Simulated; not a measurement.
Input of the run:

```yaml
crystal:
  lattice:
    - [1.41865, 0.8190579594, 4.9244666667]
    - [-1.41865, 0.8190579594, 4.9244666667]
    - [0.0, -1.6381159188, 4.9244666667]
  atoms:
    - { symbol: V, position: [0.5, 0.5, 0.5], spin: 2.0 }
    - { symbol: O, position: [0.7582, 0.7582, 0.7582] }
    - { symbol: O, position: [0.2418, 0.2418, 0.2418] }
    - { symbol: Li, position: [0.0, 0.0, 0.0] }
kpoints:
  mp_grid: { grid: [11, 11, 11] }
  band_path:
    path:
      - [0.0, 0.0, 0.0]
      - [0.5, 0.0, 0.0]
      - [0.5, 0.1851091588, -0.1851091588]
    npoints: 8
scf:
  occupations: { method: fermi_dirac, width: 0.05 }
hamiltonian:
  xc: lda
  pseudopotentials: { kind: all_electron, lapw: { basis_error: 0.002 } }
magnetization:
  spin_polarized: true
output:
  forces: true
  stress: true
  eigenvalues: true
```

System: LiVO2, space group R-3m (No. 166), 4 atoms in the primitive cell.

LDA, all-electron LAPW, collinear spin, ferromagnetic start that ends with little or no moment, no spin-orbit coupling, 11×11×11 k mesh, Fermi-Dirac smearing of 0.05 eV.

What does the calculation give for the electronic structure? The path is Γ–L–B1.

A metal: 2 bands cross the Fermi level along this path. Bands cross the Fermi level on every line of the path. At Γ the nearest levels lie 0.32 eV below and 0.40 eV above the Fermi level.

Semilocal functionals often make such compounds metallic where correlation or magnetic order opens a gap, which also shifts bond lengths. The cell is at −8 GPa in this functional. Bands are joined in order of energy, so crossings between the computed points show as kinks or gaps. In reduced coordinates of the cell that was run, L is (0.5, 0, 0) and B1 is (0.5, 0.185, −0.185).

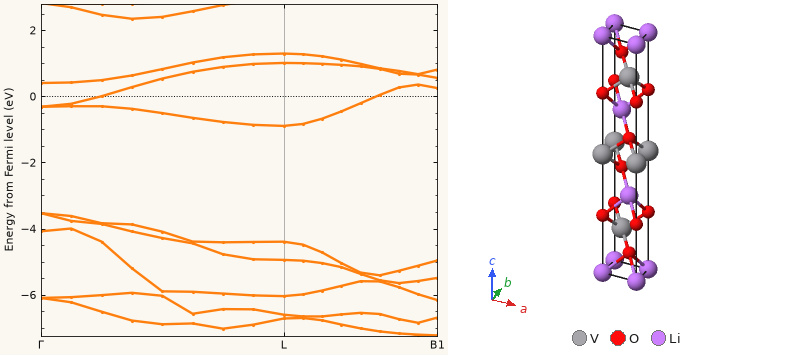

Band structure, beside the structure. Energies are counted from the Fermi level.

The LDA band structure behind this (4 atoms in its input) took 84 s of wall time on 4 threads of Arm Neoverse V2, with a peak memory of 1.6 GiB. Launch command: `dft run input.yaml --threads 4 --pin off --max-ram 12288MiB --backend cpu --events-out ev --progress --plain --runs-dir out`. The host was shared with other jobs. The program was a development build.
